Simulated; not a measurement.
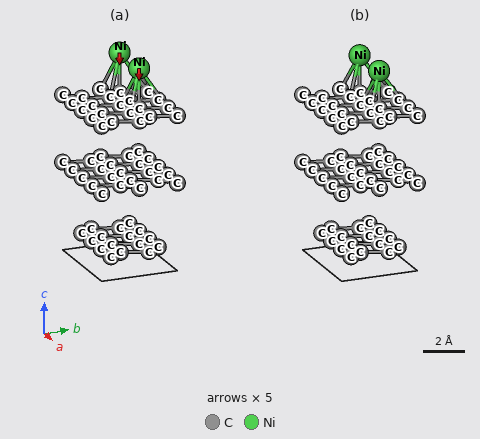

The structure of a slab of composition NiC$_{24}$ (cut from the R-3m phase) before (left) and after (right) a constrained relaxation, at one scale. The red arrows give the displacements, 5 times their true length.

Style: ball-and-stick. Shown: the 2 × 1 repeat of the cell, outlined in the plane, without the vacuum, slightly off an axis.

Case: Ni over the place (0/4, 0/4) of the surface cell, its height relaxed. The slab is the (0 0 1) face of C with Ni on it. 24 atoms are held fixed.

Computed with DFT PBE+D3(BJ), scalar-relativistic, plane waves, PAW.

Input
```yaml
crystal:
  lattice:
    - [4.9300990165, 0.0, 0.0]
    - [-2.4650495082, 4.2695909914, 0.0]
    - [0.0, 0.0, 25.69871234]
  atoms:
    - { symbol: C, position: [0.8333333333, 0.6666666667, 0.3307558716] }
    - { symbol: C, position: [0.8333333333, 0.1666666667, 0.3307558716] }
    - { symbol: C, position: [0.3333333333, 0.6666666667, 0.3307558716] }
    - { symbol: C, position: [0.3333333333, 0.1666666667, 0.3307558716] }
    - { symbol: C, position: [0.6666666667, 0.3333333333, 0.330818521] }
    - { symbol: C, position: [0.6666666667, 0.8333333333, 0.330818521] }
    - { symbol: C, position: [0.1666666667, 0.3333333333, 0.330818521] }
    - { symbol: C, position: [0.1666666667, 0.8333333333, 0.330818521] }
    - { symbol: C, position: [0.1666666667, 0.8333333333, 0.4610562199] }
    - { symbol: C, position: [0.1666666667, 0.3333333333, 0.4610562199] }
    - { symbol: C, position: [0.6666666667, 0.8333333333, 0.4610562199] }
    - { symbol: C, position: [0.6666666667, 0.3333333333, 0.4610562199] }
    - { symbol: C, position: [0.0, 0.5, 0.4611188691] }
    - { symbol: C, position: [0.0, 0.0, 0.4611188691] }
    - { symbol: C, position: [0.5, 0.5, 0.4611188691] }
    - { symbol: C, position: [0.5, 0.0, 0.4611188691] }
    - { symbol: C, position: [0.5, 0.0, 0.5913565681] }
    - { symbol: C, position: [0.5, 0.5, 0.5913565681] }
    - { symbol: C, position: [0.0, 0.0, 0.5913565681] }
    - { symbol: C, position: [0.0, 0.5, 0.5913565681] }
    - { symbol: C, position: [0.3333333333, 0.6666666667, 0.5914192174] }
    - { symbol: C, position: [0.3333333333, 0.1666666667, 0.5914192174] }
    - { symbol: C, position: [0.8333333333, 0.6666666667, 0.5914192174] }
    - { symbol: C, position: [0.8333333333, 0.1666666667, 0.5914192174] }
    - { symbol: Ni, position: [0.3333333333, 0.6666666667, 0.6692441284], spin: 2.0 }
basis:
  ecutwfc: 420
kpoints:
  mp_grid: { grid: [6, 6, 1] }
hamiltonian:
  xc: pbe
  dispersion: d3bj
scf:
  occupations: { method: gaussian, width: 0.05 }
output:
  forces: true
  eigenvalues: true
  populations: true
  write_density: true
  write_potential: true
  elf: true
  volumetric_format: npy
magnetization:
  spin_polarized: true
relax:
  adjacent_minimum: "off"
  f_tol: 0.02
  max_steps: 25
  constraints:
    - { sites: [0, 1, 2, 3, 4, 5, 6, 7, 8, 9, 10, 11, 12, 13, 14, 15, 16, 17, 18, 19, 20, 21, 22, 23] }
    - { site: 24, fix: xy }
efield:
  axis: 3
  dipole_correction: true
  ramp_width: 0.04
```

Command:
```bash
dft run input.yaml --threads 4 --pin off --max-ram 10240MiB --backend cpu --events-out ev --progress --plain --runs-dir out
```

Question: Describe what moved and what it gained.

Answer: Over 3 accepted moves (4 points after the start) the energy falls by 82.1 meV per cell of the calculation. The largest force component left free by the constraints goes from 1.1 to 0.019 eV/Å. 1 step only repeated the SCF at the same geometry. The largest move is that of Ni25, 0.13 Å along the normal (−c). C stays in place. The lattice vectors keep their values. Among the contacts that change: C21–Ni25 2.000 → 1.870 Å, C17–Ni25 2.456 → 2.351 Å. Among the angles between lasting bonds that change: C17–Ni25–C18 60.2° → 63.2°. The program noted that the starting moments weren't kept.

Limits of the set-up: the periodic images lie only 4.9 Å apart, so the values are limited by the cell's size.

Cost: the PBE+D3(BJ) relaxation behind this (25 atoms in its input) took 2.4 min of wall time on 4 threads of Arm Neoverse V2, with a peak memory of 1.5 GiB. The host was shared, and the program was a development build.
